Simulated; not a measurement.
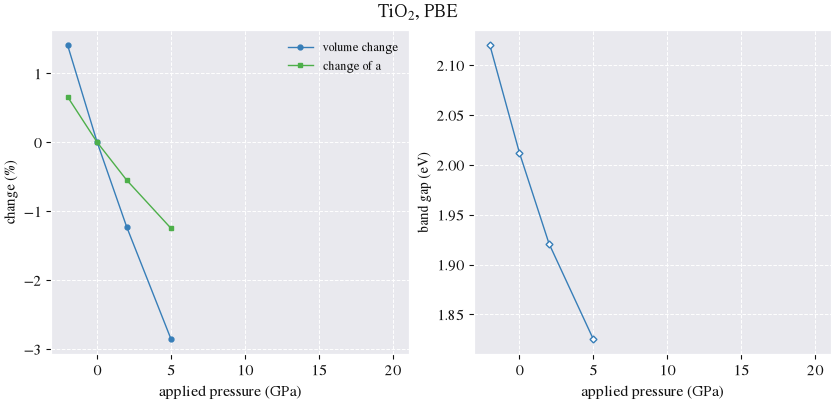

Plotted: volume change, band gap and change of a against applied pressure for TiO₂, space group I4/m (No. 87).

Cell as given: a = 6.507 Å, b = 6.507 Å, c = 6.507 Å, α = 94.80°, β = 94.80°, γ = 146.37°; 12 atoms.

Calculation: volume, enthalpy and cell of a crystal along a series of hydrostatic pressures at zero temperature, keeping its symmetry; changes are against the given cell; the k mesh follows the cell and the gap; plane waves with PAW datasets, Γ-centred k mesh. Level: PBE, no spin polarisation.

- wave cutoff: 420 eV
- occupations: Gaussian
- k mesh at zero pressure: 8×8×8
- smearing width at zero pressure: 0.02 eV

The change of b equals the change of a; the change of c equals the change of a.

The points at applied pressure 10 GPa and 20 GPa are left out of the plot. What values does the calculation give there?

| applied pressure (GPa) | volume change (%) | band gap (eV) | change of a (%) |
| --- | --- | --- | --- |
| 10 | −5.23 | 1.777 | −2.20 |
| 20 | −9.30 | 1.984 | −3.77 |

Time and hardware: 6 timed runs behind this (inputs of 12 atoms) needed 2.1 to 6.4 min of wall time each (median 3.4 min), on 2 threads of Intel Xeon Platinum 8259CL (Skylake/Cascade Lake). Among them: PBE cell relaxation, 6.4 min. The hosts were shared, so the times are rough. The program was a development build.
